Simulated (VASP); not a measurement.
**MgO: 7 runs along one coordinate**

System: MgO (P6₃mc, 4 atoms in the cell).
Method: Kohn-Sham DFT of a periodic cell, PBE, VASP PAW PBE potentials, recommended, no spin polarisation (VASP 6.6.1).

The 7 runs differ only in the geometry, by an even scaling of the cell at fixed fractional positions. The structure derives from a Materials Project entry.

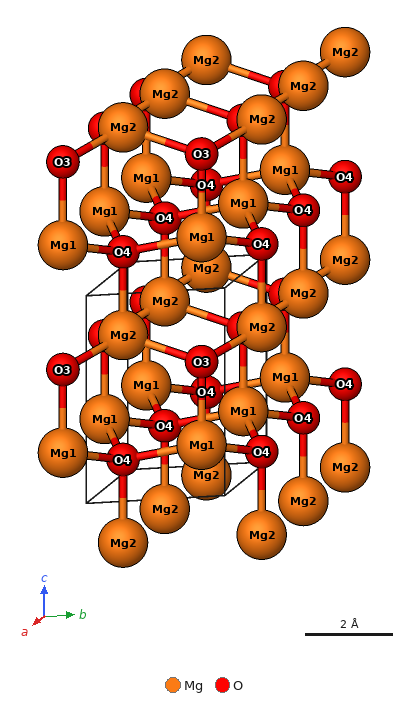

Figure 1. The structure of run 4 (ball-and-stick view of the cell of the calculation, repeated 3 × 2 × 2, seen slightly off an axis; atoms are numbered from 1 in the order of the input).

### INCAR of run 4
```
SYSTEM = MgO
ALGO = Normal
EDIFF = 1E-7
ENCUT = 520
GGA = PE
ISIF = 2
ISMEAR = -1
LASPH = .TRUE.
LCHARG = .TRUE.
LELF = .TRUE.
LREAL = .FALSE.
LVHAR = .TRUE.
LWAVE = .FALSE.
NBANDS = 16
NELM = 80
PREC = Accurate
SIGMA = 0.05
```

### KPOINTS of run 4
```
k-points
0
G
  9 9 6
  0 0 0
```

### POSCAR of run 4
```
MgO
1.0
    3.3077869865      0.0000000000      0.0000000000
   -1.6538934933      2.8646275606      0.0000000000
    0.0000000000      0.0000000000      4.9828816700
Mg O
2 2
Direct
    0.6666666667      0.3333333333      0.5021597400
    0.3333333333      0.6666666667      0.0021597400
    0.6666666667      0.3333333333      0.9024402600
    0.3333333333      0.6666666667      0.4024402600
```

Command:
```bash
cat potpaw_PBE.64/Mg/POTCAR potpaw_PBE.64/O/POTCAR > POTCAR
mpirun -np 1 vasp_std > vasp.out
```

Lattice vectors (Å) and fractional positions of run 4:
```
   3.307787    0.000000    0.000000
  -1.653893    2.864628    0.000000
   0.000000    0.000000    4.982882
Mg  0.666667  0.333333  0.502160
Mg  0.333333  0.666667  0.002160
O   0.666667  0.333333  0.902440
O   0.333333  0.666667  0.402440
```

Run 6 has the same physical settings and fractional positions; its lattice vectors (Å) are:
```
   3.351315    0.000000    0.000000
  -1.675658    2.902324    0.000000
   0.000000    0.000000    5.048453
```

### Results, with one run withheld

| run | volume per atom (Å³) | free energy per atom, from the lowest run given (meV) | pressure (GPa) | gap on the mesh (eV) |
| --- | --- | --- | --- | --- |
| 1 | 11.096 | 35.58 | 12.04 | 3.81 |
| 2 | 11.332 | 20.09 | 8.71 | 3.69 |
| 3 | 11.568 | 9.30 | 5.69 | 3.58 |
| 4 | 11.804 | 2.74 | 2.96 | 3.46 |
| 5 | 12.040 | 0.00 | 0.50 | 3.36 |
| 6 | 12.276 | ? | ? | ? |
| 7 | 12.512 | 4.59 | −3.76 | 3.15 |

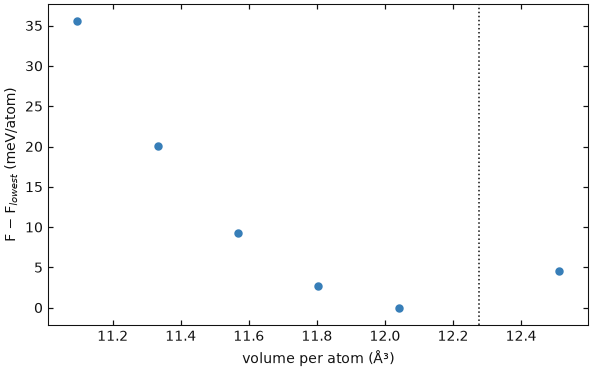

Figure 2. Free energy per atom of the runs given; the dotted line marks run 6.

Fit the runs given and predict run 6.

A cubic polynomial in V^(−2/3) (the Birch–Murnaghan form), fitted to the 6 runs given, misses them by under 0.01 meV per atom. With x = V^(−2/3) − 0.19392 Å⁻², it reads F = 4.8633 + 2353.9 x + 2.7802e+05 x² + 1.0312e+05 x³ (meV per atom). At run 6 it gives 0.73 meV per atom, and the run itself gives 0.72. The slope of the fit gives a pressure −dF/dV of −1.59 GPa there, and the run prints −1.74 GPa. The two needn't agree exactly: the fit is approximate, and the printed stress carries an error of its own. The fit has its minimum at 12.105 Å³ per atom, where V d²F/dV² gives 117 GPa. Cell shape and fractional positions are held, so this is the stiffness under even scaling; the relaxed bulk modulus wasn't computed. The gap on the mesh goes, without turning, from 3.81 eV in run 1 to 3.15 eV in run 7; run 6 has 3.25 eV. These are gaps of this functional on this mesh, which can miss the band edges; they aren't the measured gap.

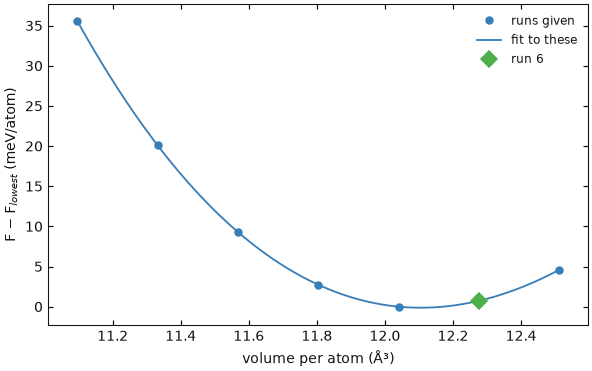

Figure 3. The fit and the withheld run.

### OSZICAR and lines of OUTCAR (run 6)
```
N       E                     dE             d eps       ncg     rms          rms(c)
DAV:   1     0.618313487667E+02    0.61831E+02   -0.74615E+03  1536   0.879E+02
DAV:   2    -0.235437725863E+02   -0.85375E+02   -0.78662E+02  2080   0.195E+02
DAV:   3    -0.277426982560E+02   -0.41989E+01   -0.41887E+01  1784   0.451E+01
DAV:   4    -0.277605195606E+02   -0.17821E-01   -0.17821E-01  1856   0.345E+00
DAV:   5    -0.277606089544E+02   -0.89394E-04   -0.89394E-04  1760   0.235E-01    0.116E+01
DAV:   6    -0.235929575779E+02    0.41677E+01   -0.12423E+01  1536   0.261E+01    0.399E+00
DAV:   7    -0.235352603477E+02    0.57697E-01   -0.18792E-01  1552   0.347E+00    0.221E+00
DAV:   8    -0.235298637397E+02    0.53966E-02   -0.10460E-01  1592   0.348E+00    0.521E-01
DAV:   9    -0.235272655775E+02    0.25982E-02   -0.34220E-03  1928   0.537E-01    0.172E-01
DAV:  10    -0.235281019622E+02   -0.83638E-03   -0.15107E-03  1568   0.249E-01    0.288E-02
DAV:  11    -0.235281267988E+02   -0.24837E-04   -0.17665E-05  1808   0.274E-02    0.221E-02
DAV:  12    -0.235281275897E+02   -0.79093E-06   -0.10814E-05  1560   0.280E-02    0.269E-03
DAV:  13    -0.235281275552E+02    0.34493E-07   -0.45340E-07  1752   0.526E-03
   1 F= -.23528128E+02 E0= -.23528128E+02  d E =-.111992E-10
[... from OUTCAR:]
  free energy    TOTEN  =       -23.52812756 eV
  energy without entropy =      -23.52812756  energy(sigma->0) =      -23.52812756
 E-fermi :   2.0190     XC(G=0):  -9.5759     alpha+bet :-10.0141
  free  energy   TOTEN  =       -23.5281275552 eV
  energy  without entropy=      -23.5281275552  energy(sigma->0) =      -23.52812756
```

Wall-clock times with 4 atoms in the input: PBE equation of state (6 runs), 18 to 38 s each; PBE single point, 30 s. They ran on one MPI rank of Intel Xeon Platinum 8488C (Sapphire Rapids). Each time covers all that its run computed. The hosts were shared, so the times are rough.
